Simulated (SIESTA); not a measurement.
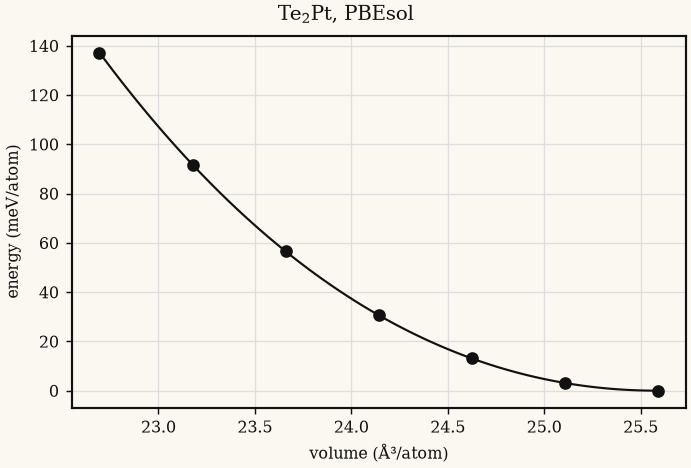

Plotted: energy against volume for Te₂Pt, space group P-3m1 (No. 164).

Cell as given: a = 4.010 Å, b = 4.010 Å, c = 5.201 Å, α = 90.00°, β = 90.00°, γ = 120.00°; 3 atoms.

Method: DFT in numerical atomic orbitals with pseudopotentials, no spin polarisation; energies at scaled volumes of the given cell, shape and fractions fixed, counted from the fit's minimum, third-order Birch-Murnaghan fit (SIESTA 5.4.2). Level: PBEsol.

k mesh 8×8×5; occupations Fermi–Dirac; smearing width 0.05 eV; potentials PseudoDojo 0.4 standard, converted to PSML, two zetas on semicore shells; program settings basis DZP, mesh cutoff 800 Ry.

Give the values behind the plot as a table.

| volume (Å³/atom) | energy (meV/atom) |
| --- | --- |
| 22.69 | 137 |
| 23.18 | 92 |
| 23.66 | 57 |
| 24.14 | 31 |
| 24.63 | 13 |
| 25.11 | 3 |
| 25.59 | 0 |

Limits of the calculation: the fit and the printed pressures may not fully agree, or the minimum may lie near the end of the range; mulliken charges of long orbitals; short basis over semicore shells; spin-orbit coupling left out, heavy elements; the atomic fractions, and in a volume scan the shape, are frozen while scaling, which makes layered, chain and framework solids too stiff.

Time and hardware: the PBEsol equation of state behind this (3 atoms in its input) needed 6.1 min of wall time on one thread of Arm Neoverse V2. The host was shared with other jobs, which can slow a run.
